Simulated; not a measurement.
**Sn$_{4}$HO$_{8}$: geometry relaxation (part 1 of 3)**

Sn$_{4}$HO$_{8}$ (slab, 13 atoms in the cell), computed with DFT PBEsol, scalar-relativistic, plane waves, PAW, spin-polarised.

The structure derives from a Materials Project entry. The input holds or restrains some coordinates. It belongs to a series of runs on one base structure; here: H put at a hollow O-O site.

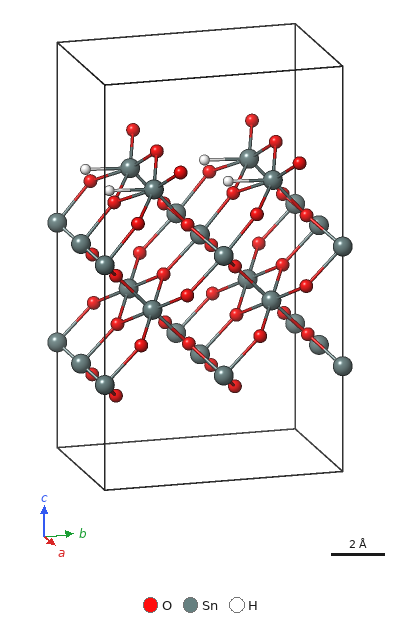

**Figure 1.** The structure as given in the input (ball-and-stick view of the 2 × 2 repeat of the cell, with the vacuum cut short, seen slightly off an axis). An atom can appear more than once, as a periodic image.

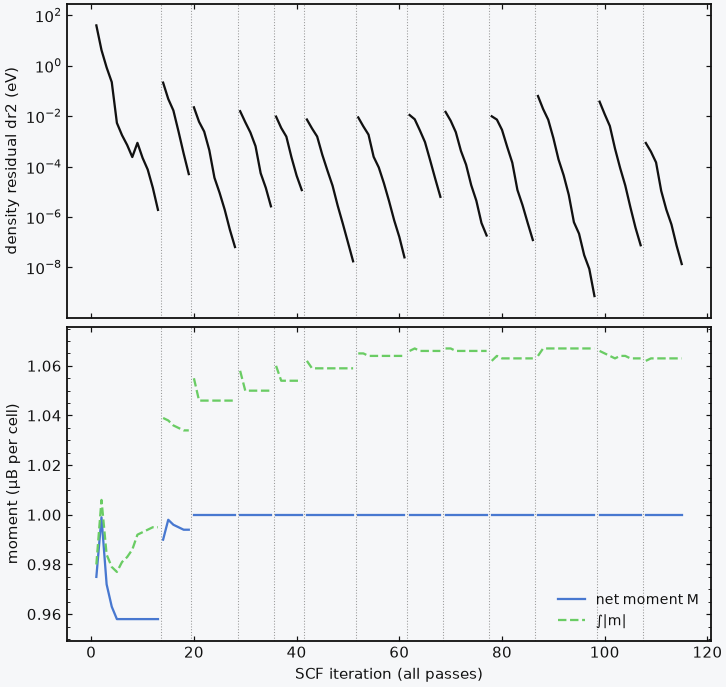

**Figure 2.** Convergence of the self-consistent field: density residual dr2 and magnetic moment against the SCF iteration. The dotted lines part the SCF passes of the relaxation: geometry steps, rejected trials and re-solves on a re-selected basis. The 13 passes take 6 to 13 iterations each, 115 in all. The net moment stays at 1.0 μB per cell.

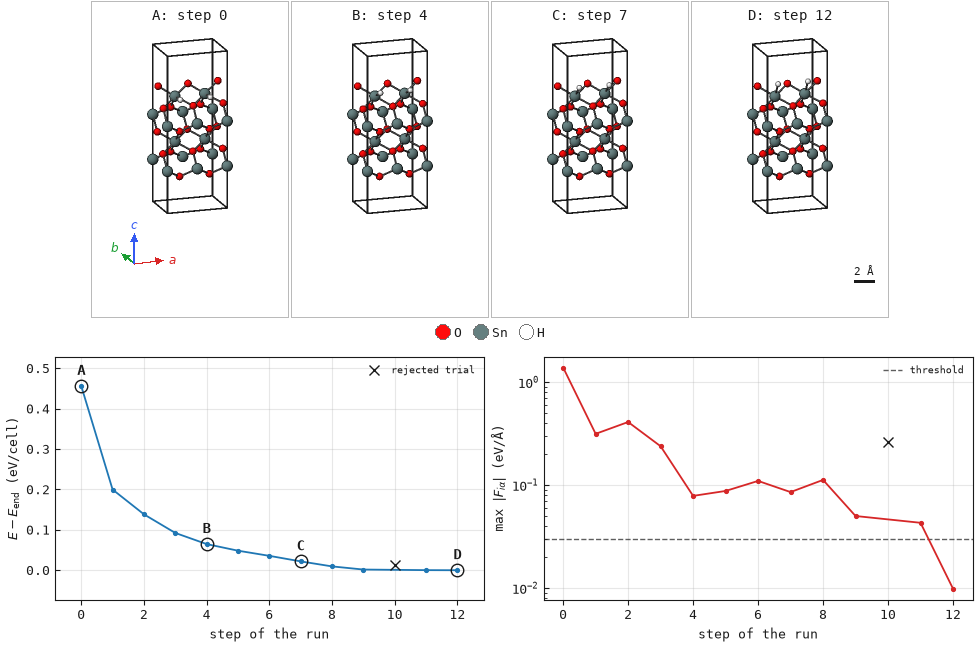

**Figure 3.** Frames of the restrained relaxation (ball-and-stick view of the 2 × 1 repeat of the cell, with the vacuum cut short, seen slightly off an axis) above the curves, on which the letters mark them (the first geometry is step 0 here and step 1 in the log).

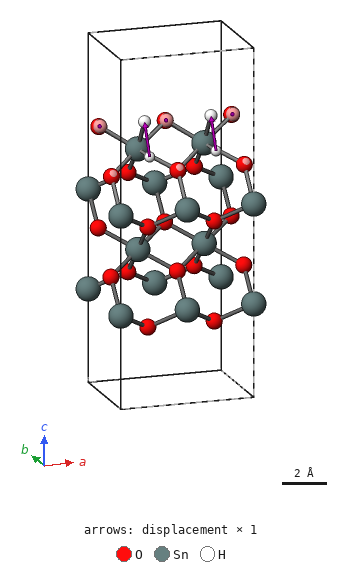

**Figure 4.** Start (faint) and end (solid) with the displacements as pink arrows, at true length (ball-and-stick view of the 2 × 1 repeat of the cell, with the vacuum cut short, seen slightly off an axis). The atom that moves furthest is H13 (1.66 Å). By element the largest moves are H 1.66 Å, O 0.20 Å, Sn 0.02 Å. The lattice vectors keep their values. Distances before and after: Sn11–H13 1.793 → 1.887 Å, Sn11–O12 2.009 → 2.050 Å, O10–Sn11 2.134 → 2.113 Å, O9–Sn11 2.032 → 2.041 Å. Among the angles that change: O9–Sn11–H13 134.6° → 170.5°, O10–Sn11–H13 59.9° → 94.7°, O12–Sn11–H13 105.6° → 78.9°. Over 12 geometry steps the energy falls by 0.456 eV per cell of the calculation. The largest force component left free by the constraints goes from 1.4 to 0.0099 eV/Å. The line search rejected the trial step at point 10 (counted from 0) and went back. (Atoms are counted from 1 in the order of the input.)

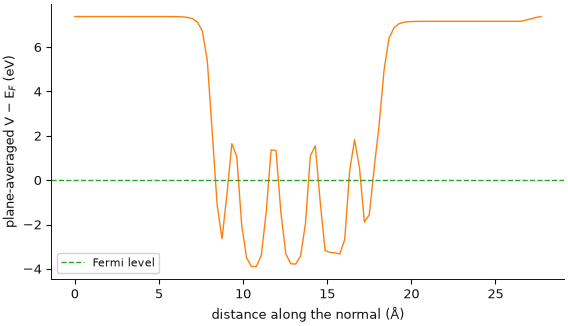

**Figure 5.** Plane average of the electrostatic potential energy of an electron across the cell, from the Fermi level. The vacuum level lies 7.17 eV above the Fermi level on the upper side and 7.38 eV on the lower.

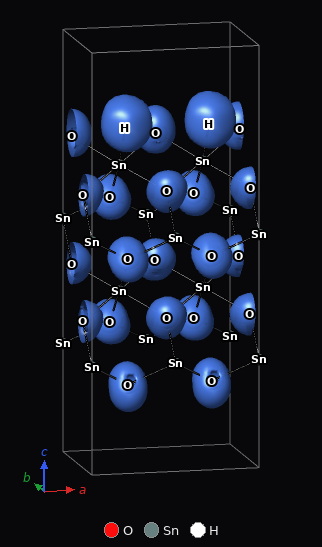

**Figure 6.** Isosurface of the ELF at 0.75 (blue), seen slightly off an axis. Only the valence region is drawn (cores and ρ < 0.01 e/Å³ removed). Sticks mark near contacts. Profiles from the grid: Sn–H (1.89 Å): the ELF climbs to about 1 towards the hydrogen, as it does in any bond to H. Sn–O (2.04 Å): the ELF is about 0.25 at the midpoint. In a PAW calculation such maps are meaningful between the atoms, not at the nuclei.

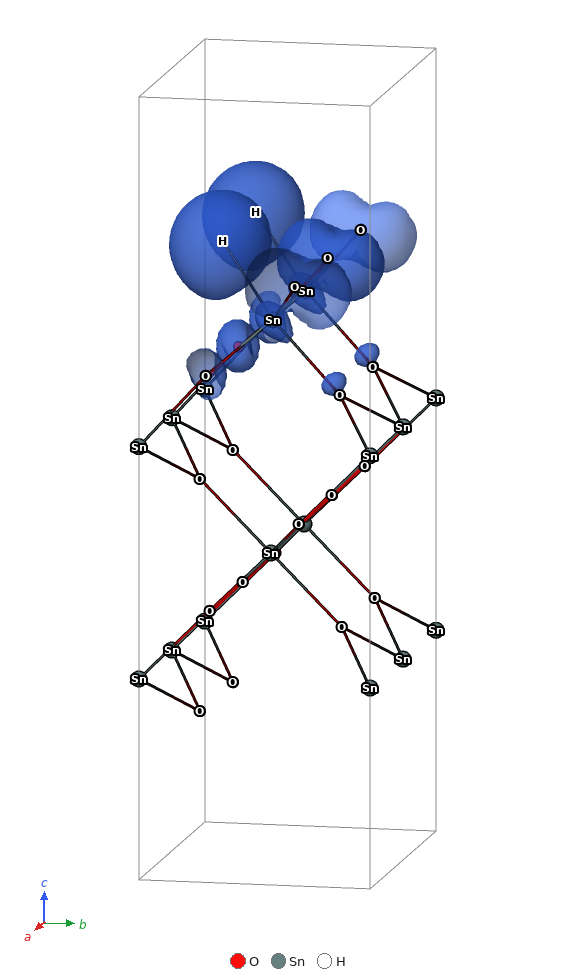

**Figure 7.** Isosurface of the spin density (up minus down) at +0.02 e/Å³ (blue), seen slightly off an axis. Sticks mark near contacts. The cell of the calculation (13 atoms) carries 1.0 μB net.

These pictures come from the run below.

### Input
```yaml
crystal:
  lattice:
    - [3.2119791572, 0.0, 0.0]
    - [0.0, 4.7700658454, 0.0]
    - [0.0, 0.0, 28.0012228805]
  atoms:
    - { symbol: O, position: [0.5, 0.1936529226, 0.3035581709] }
    - { symbol: Sn, position: [0.0, 0.0, 0.3365609493] }
    - { symbol: O, position: [0.5, 0.8063470774, 0.3695637278] }
    - { symbol: O, position: [0.0, 0.3063470774, 0.388709054] }
    - { symbol: Sn, position: [0.5, 0.5, 0.4217118325] }
    - { symbol: O, position: [0.0, 0.6936529226, 0.4547146109] }
    - { symbol: O, position: [0.5, 0.1947144516, 0.4742368542] }
    - { symbol: Sn, position: [0.0, -0.0001126388, 0.5069996989] }
    - { symbol: O, position: [0.5, 0.796062898, 0.5388997263] }
    - { symbol: O, position: [0.0, 0.278765725, 0.5625022601] }
    - { symbol: Sn, position: [0.5, 0.5126114178, 0.593057904] }
    - { symbol: O, position: [0.0, 0.6372830744, 0.630566856] }
    - { symbol: H, position: [0.5, 1.1372830744, 0.596282639], spin: 1.0 }
basis:
  ecutwfc: 420
kpoints:
  mp_grid: { grid: [8, 6, 1] }
hamiltonian:
  xc: pbesol
scf:
  occupations: { method: gaussian, width: 0.05 }
output:
  forces: true
  eigenvalues: true
  populations: true
  write_density: true
  write_potential: true
  elf: true
  volumetric_format: npy
magnetization:
  spin_polarized: true
relax:
  adjacent_minimum: "off"
  f_tol: 0.03
  max_steps: 70
  constraints: [{ sites: [0, 1, 2, 3, 4, 5] }]
efield:
  axis: 3
  dipole_correction: true
  ramp_width: 0.04
```

Run as:
```bash
dft run input.yaml --threads 2 --pin off --max-ram 5120MiB --backend cpu --events-out ev --progress --plain --runs-dir out
```

### Output
```
Engine: dft, x86_64-unknown-linux-gnu
Pseudopotentials: kind: paw
Pseudopotential: O, paw, valence charge 6, recommended cutoff 420 eV (normal), O.paw
Pseudopotential: Sn, paw, valence charge 14, recommended cutoff 420 eV (normal), Sn.paw
Pseudopotential: H, paw, valence charge 1, recommended cutoff 420 eV (normal), H.paw
Functional definition: PBEsol
  exchange = pbesol_x
  correlation = pbesol_c
Crystal: 13 atoms, lattice volume = 429.017 Å³
Basis set: ecut = 420 eV, 8385 PW (Γ), exchange–correlation on 48×64×384 points (8 copies of the dense FFT grid, shifted against one another)
Bands: 66, of which v1, the nominal top of the filled ones, is band 53 counted from 1 (52 counted from 0)
Symmetry: 2 space group operations
k-points: 20 of 48 (time reversal used)
Non-local potential: O, projectors of the file, l = 0: 2, l = 1: 2, l = 2: 1
Non-local potential: Sn, projectors of the file, l = 0: 2, l = 1: 2, l = 2: 2, l = 3: 2
Non-local potential: H, projectors of the file, l = 0: 2, l = 1: 1
PAW form: soft (Blöchl's): semilocal exchange-correlation on the pseudo side does not see the compensation charge
PAW frozen core: O, regenerated for the run's functional, and the local potential with it (the file was generated under x = pbe(κ = 0.804, μ = 0.2195149727645171), c = pbe(β = 0.06672455060314922))
PAW frozen core: Sn, regenerated for the run's functional, and the local potential with it (the file was generated under x = pbe(κ = 0.804, μ = 0.2195149727645171), c = pbe(β = 0.06672455060314922))
PAW one-centre angular grid: O, 110 points (default); XC on 64 Gauss nodes
PAW one-centre angular grid: Sn, 590 points (default); XC on 64 Gauss nodes
PAW one-centre angular grid: H, 110 points (default); XC on 64 Gauss nodes
Initial density: superposition of atomic densities (neutral atoms: chi_scale 0, normalization atom)
Starting moments: Σ|m| = 1 μB on 1 of 13 sites
Initial wavefunctions: pseudopotential atomic-orbital guess
Functional: x = pbesol(κ = 0.804, μ = 0.12345679012345678), c = pbesol(β = 0.046)
SCF iter   1: F=—  HF=-28308.011269 eV  |F-HF|=—  |Δ(HF+E_count)|=         —  Δρ=4.83e-2 (↑4.83e-2 ↓4.54e-2)  dr2=4.02e1  dr2_m=7.92e-2  M=0.975 μB ∫|m|=0.980 μB  β_m=0.30  ethr=3.10e-3  p=0.000 e·Å  D=1.75e-6 V/Å  ΔV_dip=-0.00 eV  dr2_dipole=1.98e-2  V_vac-E_F(+/−)=8.51/8.51 eV  ⟨swp⟩=7.8  Hψ=12725  notcnv=0  defer=26
efield: sawtooth ramp at fractional position 0.9471 (placed from the atoms, in the widest stretch of the axis that holds none; the zero of the levels goes with the place), width 0.0400; the density the first Hamiltonian is built on has a dipole p = 0.000 e·Å; the dipole correction subtracts the counter field D = 1.75e-6 V/Å, which shifts the + side's vacuum level by -0.00 eV against the − side's; the planar-averaged density in the ramp window peaks in size at 3.1e-6 e/Å³
preconditioner: auto → Resta (q_TF=auto, 2.158 Å⁻¹)  ε∞=2.0  [insulator: Δε(μ)=0.229 eV  Ē_g=18.644 eV  σ=0.050 eV  W_gap=0.50  n_scr=66 (ndim 8)  ℏωp=18.4 eV  f_vac=0.597  D(μ)=0.59/eV (n_scr^D=4)  ε∞_Penn≈2.0  vacuum switching on, ρ_ref=2.5e-2 e/Å³]
spin=Collinear: Resta preconditioning applied to the charge; magnetization (m = ρ↑ − ρ↓) channel mixes plain (no charge-response kernel on spin).
SCF iter   2: F=—  HF=-28297.597352 eV  |F-HF|=—  |Δ(HF+E_count)|=    1.04e1  Δρ=1.79e-2 (↑1.79e-2 ↓1.67e-2)  dr2=4.23e0  dr2_m=6.06e-2  M=0.999 μB ∫|m|=1.006 μB  β_m=0.30  ethr=3.10e-3  p=-0.052 e·Å  D=-2.19e-2 V/Å  ΔV_dip=0.61 eV  dr2_dipole=2.75e-3  V_vac-E_F(+/−)=8.24/7.62 eV  ⟨swp⟩=4.6  Hψ=6879  notcnv=0  defer=345  κ⁻¹=1.0e0(r=1)
SCF iter   3: F=—  HF=-28296.750100 eV  |F-HF|=—  |Δ(HF+E_count)|=   8.47e-1  Δρ=1.16e-2 (↑1.08e-2 ↓1.16e-2)  dr2=8.61e-1  dr2_m=4.32e-2  M=0.972 μB ∫|m|=0.984 μB  β_m=0.30  ethr=3.10e-3  p=-0.076 e·Å  D=-3.20e-2 V/Å  ΔV_dip=0.90 eV  dr2_dipole=1.58e-8  V_vac-E_F(+/−)=7.86/6.96 eV  ⟨swp⟩=2.3  Hψ=3971  notcnv=0  defer=349  κ⁻¹=2.4e-2(r=2)
SCF iter   4: F=—  HF=-28296.649862 eV  |F-HF|=—  |Δ(HF+E_count)|=   1.00e-1  Δρ=6.40e-3 (↑5.86e-3 ↓6.40e-3)  dr2=2.26e-1  dr2_m=2.64e-2  M=0.963 μB ∫|m|=0.979 μB  β_m=0.30  ethr=8.20e-4  p=-0.075 e·Å  D=-3.17e-2 V/Å  ΔV_dip=0.89 eV  dr2_dipole=2.48e-6  V_vac-E_F(+/−)=7.76/6.87 eV  ⟨swp⟩=2.0  Hψ=2481  notcnv=0  defer=349  κ⁻¹=6.8e-3(r=3)
SCF iter   5: F=—  HF=-28296.639507 eV  |F-HF|=—  |Δ(HF+E_count)|=   1.04e-2  Δρ=2.44e-3 (↑2.44e-3 ↓2.11e-3)  dr2=5.43e-3  dr2_m=1.85e-2  M=0.958 μB ∫|m|=0.977 μB  β_m=0.30  ethr=2.16e-4  p=-0.073 e·Å  D=-3.09e-2 V/Å  ΔV_dip=0.87 eV  dr2_dipole=1.09e-7  V_vac-E_F(+/−)=7.58/6.71 eV  ⟨swp⟩=2.2  Hψ=3552  notcnv=0  defer=349  κ⁻¹=1.2e-4(r=4)
SCF iter   6: F=—  HF=-28296.650197 eV  |F-HF|=—  |Δ(HF+E_count)|=   1.07e-2  Δρ=1.88e-3 (↑1.67e-3 ↓1.88e-3)  dr2=1.77e-3  dr2_m=1.19e-2  M=0.958 μB ∫|m|=0.981 μB  β_m=0.30  ethr=5.17e-6  p=-0.073 e·Å  D=-3.09e-2 V/Å  ΔV_dip=0.86 eV  dr2_dipole=1.57e-6  V_vac-E_F(+/−)=7.54/6.67 eV  ⟨swp⟩=2.8  Hψ=4907  notcnv=0  defer=349  κ⁻¹=3.2e-5(r=5)
SCF iter   7: F=—  HF=-28296.656192 eV  |F-HF|=—  |Δ(HF+E_count)|=   6.00e-3  Δρ=1.42e-3 (↑1.42e-3 ↓1.40e-3)  dr2=7.22e-4  dr2_m=7.58e-3  M=0.958 μB ∫|m|=0.983 μB  β_m=0.30  ethr=1.68e-6  p=-0.074 e·Å  D=-3.11e-2 V/Å  ΔV_dip=0.87 eV  dr2_dipole=1.22e-5  V_vac-E_F(+/−)=7.53/6.66 eV  ⟨swp⟩=2.1  Hψ=3574  notcnv=0  defer=349  κ⁻¹=1.0e-5(r=6)
SCF iter   8: F=—  HF=-28296.659975 eV  |F-HF|=—  |Δ(HF+E_count)|=   3.78e-3  Δρ=1.13e-3 (↑1.08e-3 ↓1.13e-3)  dr2=2.41e-4  dr2_m=4.73e-3  M=0.958 μB ∫|m|=0.986 μB  β_m=1.20  ethr=6.87e-7  p=-0.076 e·Å  D=-3.20e-2 V/Å  ΔV_dip=0.90 eV  dr2_dipole=6.57e-7  V_vac-E_F(+/−)=7.52/6.63 eV  ⟨swp⟩=2.6  Hψ=3697  notcnv=0  defer=349
Mixer restart at iter 8: flushing history
spin-set hold released at iteration 8 (site moments contracting): the magnetisation degrees of freedom join the quasi-Newton model from the next iteration; the mixer history was flushed
SCF iter   9: F=—  HF=-28296.664558 eV  |F-HF|=—  |Δ(HF+E_count)|=   4.58e-3  Δρ=3.21e-4 (↑1.61e-4 ↓3.21e-4)  dr2=8.79e-4  dr2_m=1.37e-4  M=0.958 μB ∫|m|=0.992 μB  β_m=1.20  ethr=2.29e-7  p=-0.076 e·Å  D=-3.18e-2 V/Å  ΔV_dip=0.89 eV  dr2_dipole=4.18e-5  V_vac-E_F(+/−)=7.51/6.62 eV  ⟨swp⟩=3.9  Hψ=5821  notcnv=0  defer=349  κ⁻¹=1.0e0(r=1)
density mixer auto → broyden: gapped, with many states about μ (density of states about μ 0.26 of a free-electron gas's, 66 screened modes)
SCF iter  10: F=—  HF=-28296.664921 eV  |F-HF|=—  |Δ(HF+E_count)|=   3.63e-4  Δρ=1.31e-4 (↑1.18e-4 ↓1.31e-4)  dr2=2.24e-4  dr2_m=8.70e-6  M=0.958 μB ∫|m|=0.993 μB  β_m=1.20  ethr=2.29e-7  p=-0.078 e·Å  D=-3.28e-2 V/Å  ΔV_dip=0.92 eV  dr2_dipole=8.76e-7  V_vac-E_F(+/−)=7.52/6.60 eV  ⟨swp⟩=2.5  Hψ=4096  notcnv=0  defer=349  κ⁻¹=1.5e-1(r=2)
SCF iter  11: F=—  HF=-28296.665279 eV  |F-HF|=—  |Δ(HF+E_count)|=   3.58e-4  Δρ=8.02e-5 (↑8.02e-5 ↓7.27e-5)  dr2=7.70e-5  dr2_m=1.38e-6  M=0.958 μB ∫|m|=0.994 μB  β_m=1.20  ethr=2.13e-7  p=-0.078 e·Å  D=-3.29e-2 V/Å  ΔV_dip=0.92 eV  dr2_dipole=7.37e-7  V_vac-E_F(+/−)=7.51/6.59 eV  ⟨swp⟩=2.0  Hψ=3160  notcnv=0  defer=349  κ⁻¹=1.8e-2(r=3)
SCF iter  12: F=—  HF=-28296.665561 eV  |F-HF|=—  |Δ(HF+E_count)|=   2.82e-4  Δρ=3.98e-5 (↑3.98e-5 ↓3.77e-5)  dr2=1.45e-5  dr2_m=2.36e-7  M=0.958 μB ∫|m|=0.995 μB  β_m=1.20  ethr=2.14e-8  p=-0.078 e·Å  D=-3.31e-2 V/Å  ΔV_dip=0.93 eV  dr2_dipole=8.10e-8  V_vac-E_F(+/−)=7.51/6.59 eV  ⟨swp⟩=29.3  Hψ=32607  notcnv=0  κ⁻¹=2.1e-3(r=4)
SCF iter  13: F=-28296.665665 eV  HF=-28296.665653 eV  |F-HF|=1.17e-5  |Δ(HF+E_count)|=   9.17e-5  Δρ=1.52e-5 (↑1.52e-5 ↓1.42e-5)  dr2=1.93e-6  dr2_m=3.64e-8  M=0.958 μB ∫|m|=0.995 μB  ethr=1.38e-8  p=-0.078 e·Å  D=-3.30e-2 V/Å  ΔV_dip=0.92 eV  dr2_dipole=2.50e-9  V_vac-E_F(+/−)=7.51/6.59 eV  ⟨swp⟩=17.4  Hψ=25823  notcnv=0
SCF 1 converged in 13 iterations: F = -28296.665665 eV  dr2 = 1.93e-6
  Residual-converged pass: ⟨swp⟩=1.0  Hψ=2800  notcnv=0  max |occ|·‖R‖ = 7.0e-9 eV (tolerance 1.0e-8 eV)  dr2=1.93e-6  dr2_m=3.64e-8  dr2_onsite=6.87e-6  max |Δocc| = 2.1e-10
  greatest PAW one-centre occupation: 0.997 electrons in one spin orbital (limit 2), on the Sn atom at site 7 (counted from 0), in its partial waves of l = 2
relax step   1: F+E_penalty+E_count = -28296.66566452 eV  Δ(F+E_penalty+E_count) = +0.000e0 eV  max|allowed force component| = 1.390e0 eV/Å  Δτ_max = 0.0000 Å  (13 SCF iters, dr2 threshold 2.25e-5 eV, accepted)
Initial density: handed on by an earlier stage of this run
Starting moments: Σ|m| = 1 μB on 1 of 13 sites; this step starts from the density that it was given
Initial wavefunctions: those handed on with the density
iter 1 solved again at ethr=2.06e-4 eV; its pass at ethr=3.10e-3 eV (dr2=2.16e-1 eV) is discarded
```

The PBEsol relaxation behind this (13 atoms in its input) took 31 min (wall time) on 2 threads of Intel Xeon at 2.5 GHz (Skylake/Cascade Lake), with a peak memory of 1.2 GiB. The host was shared, so the time is rough. The program was a development build.
